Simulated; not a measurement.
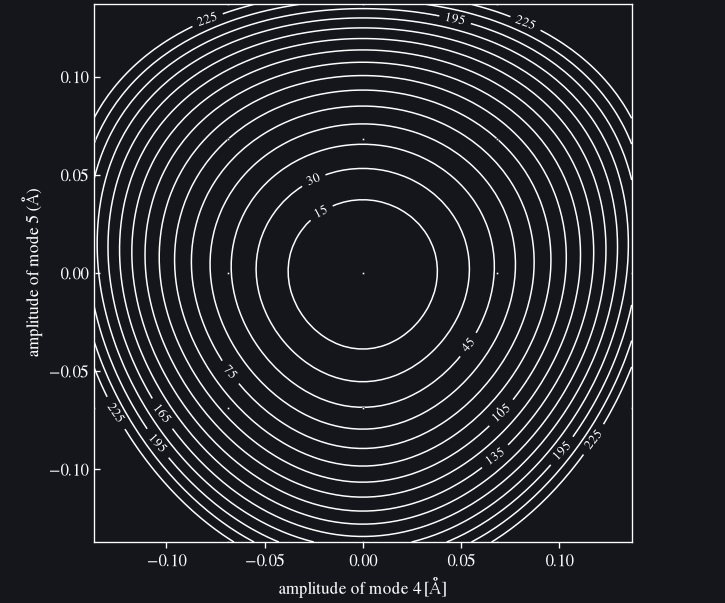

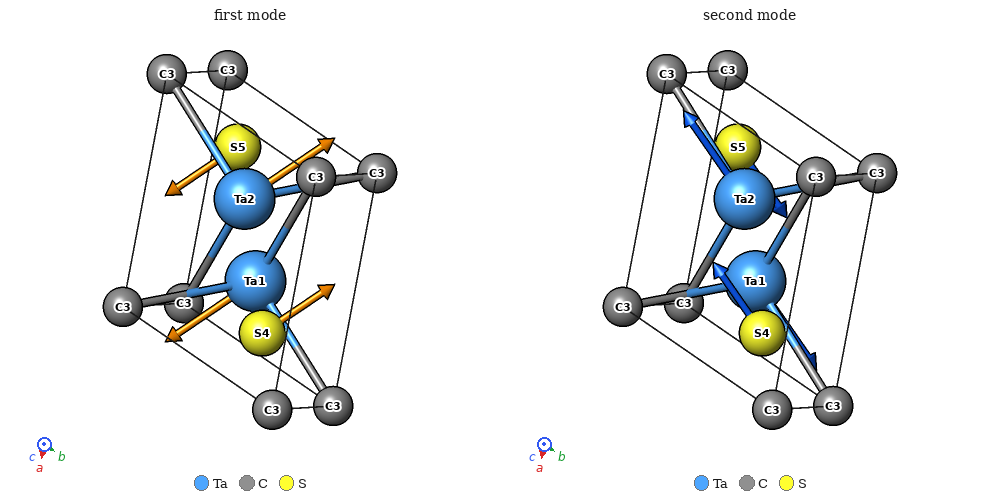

Energy landscape of Ta₂CS₂ (R-3m, No. 166; 5 atoms in the cell). The energy is mapped over two normal modes frozen in (zone-centre modes of the 5-atom cell of this scan). The first coordinate is: amplitude of mode 4 (116 cm⁻¹), largest displacement; the second: amplitude of mode 5 (116 cm⁻¹), largest displacement. Nothing is relaxed (the cell and all other modes fixed). The grid has 5 × 5 points; 15 points were computed and 10 follow by symmetry. Points are written as (first, second). Energies are in meV per cell, from the lowest grid point. Theory: DFT PBEsol, scalar-relativistic, plane waves, PAW. Settings: cutoff 520 eV, k-mesh 15×15×15, gaussian smearing 0.15 eV, no spin polarisation.

In the figure: contour lines labelled in meV (none above 225), dots at the grid points. Between grid points the surface is interpolated. The second picture is the structure at the lowest point

Describe this landscape.

Answer. The lowest grid point is at (0.000 Å, 0.000 Å). It is the only kind of minimum in the scanned range. The highest grid point, (−0.137 Å, −0.137 Å), lies 402 meV above the lowest.

The values on the grid:

```
second ↓, first →  −0.137  −0.069  0.000  0.069  0.137
            0.137     343     237    202    237    343
            0.069     213      90     49     90    213
            0.000     187      47      0     47    187
           −0.069     255      98     45     98    255
           −0.137     402     230    172    230    402
```

Each point was launched as `dft run input.yaml --threads 4 --pin off --max-ram 8192MiB --backend cpu --events-out ev --progress --plain --runs-dir out`. Time for the 15 points that were run: 18 min on 4 threads of Intel(R) Xeon(R) Processor @ 2.70GHz, on a shared host.
